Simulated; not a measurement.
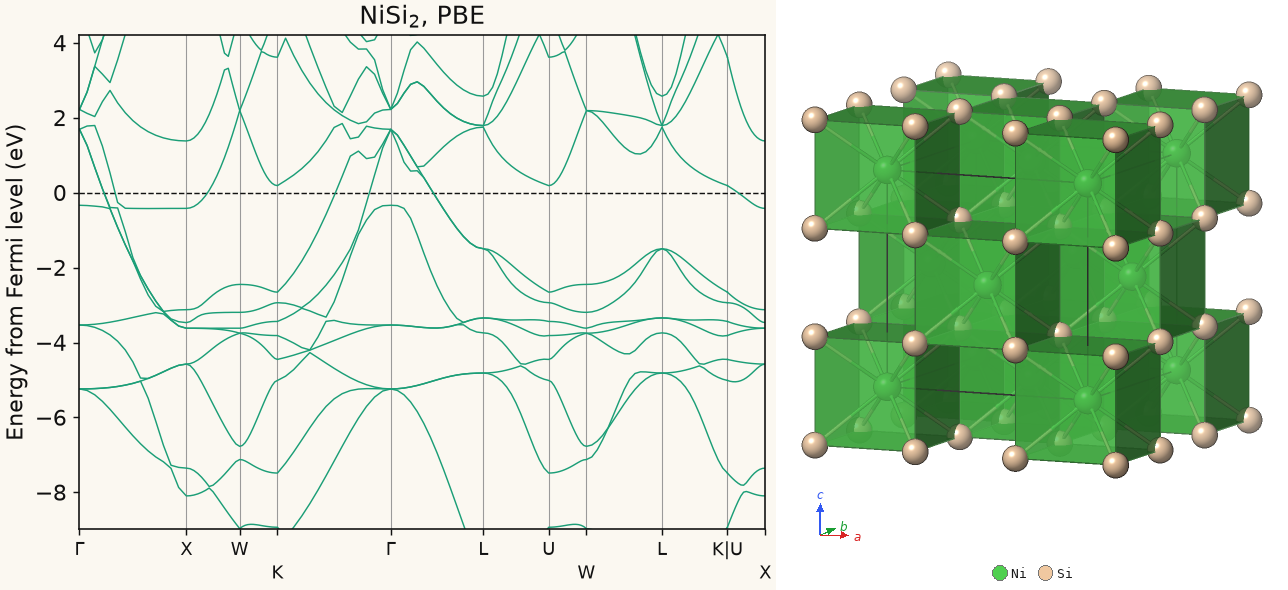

Band structure, beside the structure. Energies are counted from the Fermi level.

This input was run:

```yaml
crystal:
  lattice:
    - [0.0, 2.703, 2.703]
    - [2.703, 0.0, 2.703]
    - [2.703, 2.703, 0.0]
  atoms:
    - { symbol: Ni, position: [0.0, 0.0, 0.0], spin: 1.0 }
    - { symbol: Si, position: [0.75, 0.75, 0.75] }
    - { symbol: Si, position: [0.25, 0.25, 0.25] }
hamiltonian:
  xc: pbe
  pseudopotentials: { kind: paw }
magnetization:
  spin_polarized: true
kpoints:
  mp_grid: { grid: [9, 9, 9] }
  band_path:
    path:
      - [[0.0, 0.0, 0.0], [0.5, 0.0, 0.5], [0.5, 0.25, 0.75], [0.375, 0.375, 0.75], [0.0, 0.0, 0.0], [0.5, 0.5, 0.5], [0.625, 0.25, 0.625], [0.5, 0.25, 0.75], [0.5, 0.5, 0.5], [0.375, 0.375, 0.75]]
      - [[0.625, 0.25, 0.625], [0.5, 0.0, 0.5]]
    npoints: 14
scf:
  occupations: { method: fermi_dirac, width: 0.05 }
  n_extra_bands: 7
output:
  forces: true
  stress: true
  eigenvalues: true
  fatbands: false
```

System: fluorite-type NiSi$_{2}$, space group Fm-3m (No. 225), 3 atoms in the primitive cell.

Level of theory: PBE, built-in PAW, collinear spin, ferromagnetic start that ends with little or no moment, no spin-orbit coupling, 9×9×9 k mesh, 420 eV cutoff, Fermi-Dirac smearing of 0.05 eV.

Q: Does this material conduct, going by its bands?

A: A metal: 3 bands cross the Fermi level along this path.

The cell is at 4 GPa in this functional.

The PBE band structure behind this (3 atoms in its input) took 2.4 s on 2 threads of Intel Xeon 6975P-C (Granite Rapids), with a peak memory of 0.41 GiB. Launch command: `dft run input.yaml --threads 2 --pin off --max-ram 5632MiB --backend cpu --events-out ev --progress --plain --runs-dir out`. The host was shared, so the time is rough. The program was a development build.
